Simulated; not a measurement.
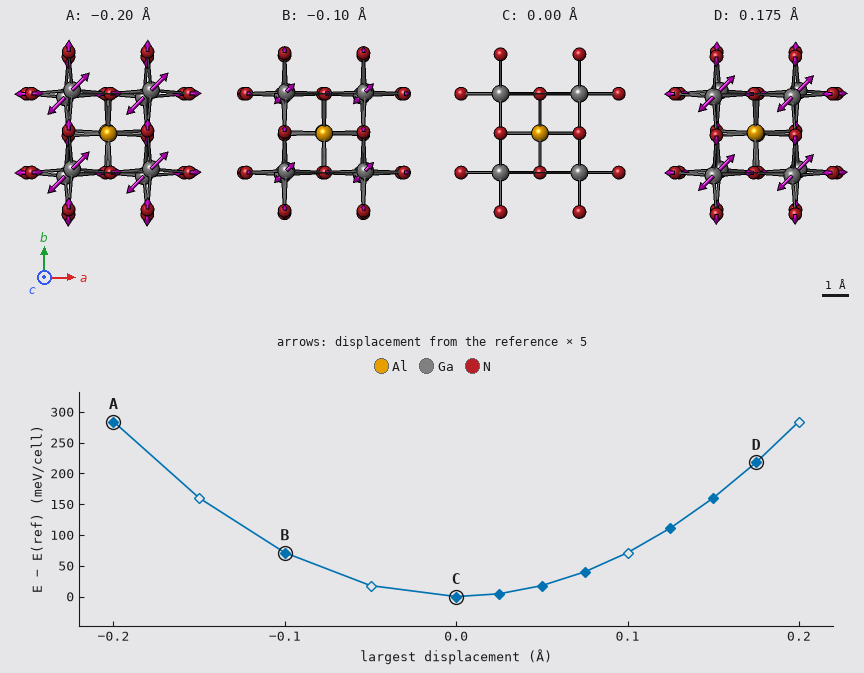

A scan of solid AlGaN2 (P-4m2): a normal mode of wave vector (0, 0, 1/2) of the primitive cell, folded into a doubled cell, (one arbitrary combination within a set of 2 degenerate modes) is frozen in with the cell fixed, the amplitude being the largest displacement of an atom. The lettered frames are marked on the plot. Hollow markers are points alike by symmetry, not computed again. The picture is a ball-and-stick view of the cell of the calculation, repeated 1 × 1 × 1 with one cell outlined, seen along the c axis. Purple arrows: displacements from the reference.

Level of theory: DFT r2SCAN, scalar-relativistic, plane waves, PAW. Settings: plane-wave cutoff 500 eV; k-point mesh 8 × 8 × 4; occupations gaussian; smearing width 0.05 eV; no spin polarisation. Energies (free energies at the smearing named) are counted from the relaxed crystal.

> Describe the profile.

The harmonic wavenumber of the mode is 159 cm⁻¹, a stable vibration. Of the computed points the lowest is at the amplitude 0.00 Å, 0.0 meV/cell. At the ends of the scan the energy is 284.4 meV/cell (−0.20 Å) and 284.4 meV/cell (0.20 Å). The well is symmetric.

Wall-clock times, where recorded: r2SCAN single point (9 runs, 8 atoms), 7.6 to 10 s each; r2SCAN phonon run, 80 s. They ran on 2 threads of Intel Xeon 6975P-C (Granite Rapids). Each time covers all that its run computed. The hosts were shared with other jobs. The program was a development build.
